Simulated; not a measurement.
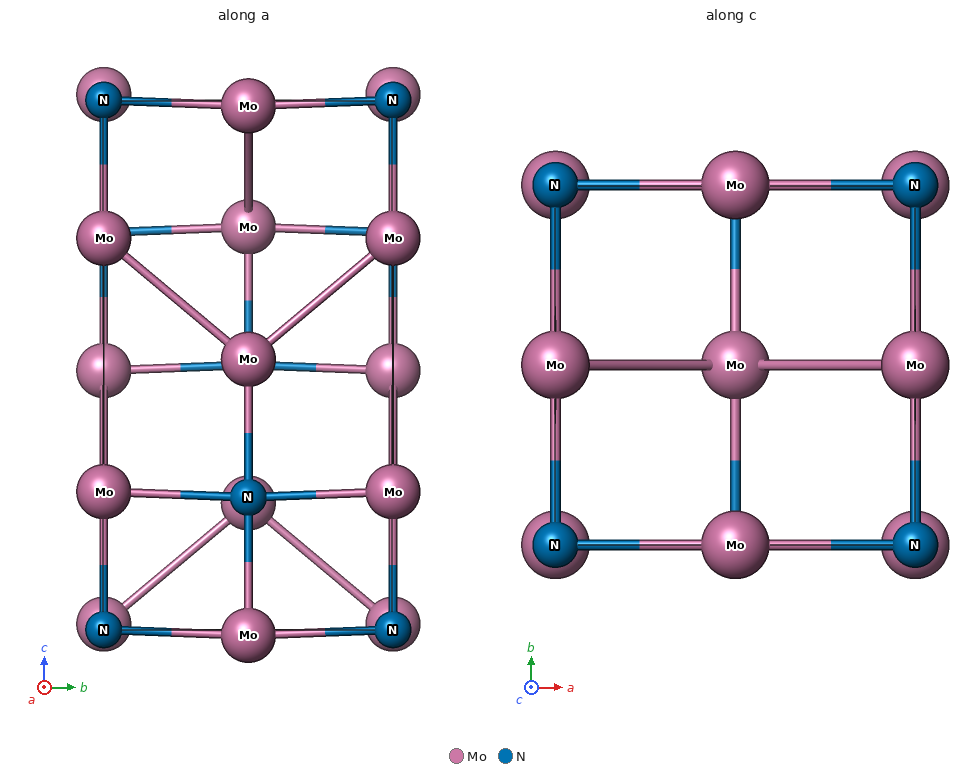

A ball-and-stick rendering, viewed along the a axis and along the c axis. One conventional unit cell is outlined, and atoms on its boundary appear in each equivalent place.

Mo2N, space group I4_1/amd (No. 141), a = 4.25 Å, b = 4.25 Å, c = 7.79 Å, α = 90.00°, β = 90.00°, γ = 90.00°.

Electronic-structure method: unnamed code, DFT PBE, scalar-relativistic, plane waves, PAW. Parameters: plane waves to 420 eV, k-points about 0.13 Å⁻¹ apart, Gaussian smearing of 0.15 eV, no spin polarisation.

Metal or not?

No gap: in this calculation bands cross the Fermi level.

State the hydrostatic pressure.

The computed pressure is 10.6 GPa (compressed: it would expand). The stress isn't hydrostatic: its largest component is 18.7 GPa in size.

The model was built from a structure as deposited in the Crystallography Open Database. The cell was then strained or its atoms displaced on purpose. A calculation with the program used it as input.

At this level of theory the run's own cell isn't at rest (compressed, at 11 GPa), so its distances can differ from those at equilibrium, the more so the softer the solid.

Run time: the PBE single point behind this (6 atoms in its input) needed 17 s (wall time) on 2 threads of AMD EPYC 7B13 (Zen 3), with a peak memory of 0.93 GiB. Command: `dft run input.yaml --threads 2 --pin off --max-ram 5120MiB --backend cpu --events-out ev --progress --plain --runs-dir out`. The host was shared, and the program was a development build.
